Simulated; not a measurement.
System: SiBi₂O₅, space group Cmc2_1 (No. 36).

Starting cell:
```
Si Bi O
1.0
     7.59122   -2.74059    0.00000
     7.59122    2.74059    0.00000
     0.00000    0.00000    5.32649
Si Bi O
2 4 10
Direct
  0.67835 0.32165 0.30076
  0.32165 0.67835 0.80076
  0.61469 0.05478 0.74448
  0.38531 0.94522 0.24448
  0.05478 0.61469 0.24448
  0.94522 0.38531 0.74448
  0.26085 0.23945 0.51500
  0.73915 0.76055 0.01500
  0.23945 0.26085 0.01500
  0.76055 0.73915 0.51500
  0.73478 0.08261 0.32252
  0.26522 0.91739 0.82252
  0.47495 0.52505 0.53322
  0.52505 0.47495 0.03322
  0.91739 0.26522 0.32252
  0.08261 0.73478 0.82252
```

Computed with an electronic-structure code: volume and cell lengths of one structure relaxed by several density functionals; plane waves with PAW datasets, Γ-centred k mesh. All runs: no spin polarisation.

- occupations: Gaussian
- smearing width: 0.02 eV

The space group named is that of the starting cell.

Predict the volume by functional. The cases: PBE+D3(BJ); PBE; LDA.

LDA gives 13.36 Å³/atom, PBE+D3(BJ) 13.99 Å³/atom and PBE 14.58 Å³/atom.

```tsv
functional	volume (Å³/atom)	gap on the k mesh (eV)
PBE+D3(BJ)	13.99	2.787
PBE	14.58	2.747
LDA	13.36	2.664
```

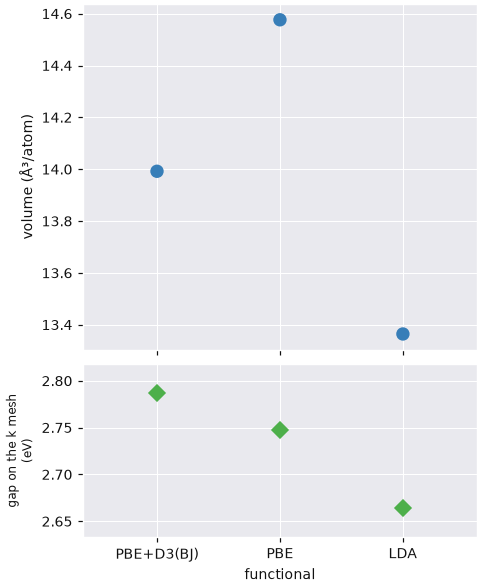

Wall time of the runs with 16 atoms in the input, where recorded: PBE+D3(BJ) cell relaxation, 5.6 min; LDA cell relaxation, 6 min; PBE cell relaxation, 6.4 min. They ran on 4 threads of Arm Neoverse V1. The times give a sense of scale, and aren't a controlled comparison. The hosts were shared with other jobs. The program was a development build.
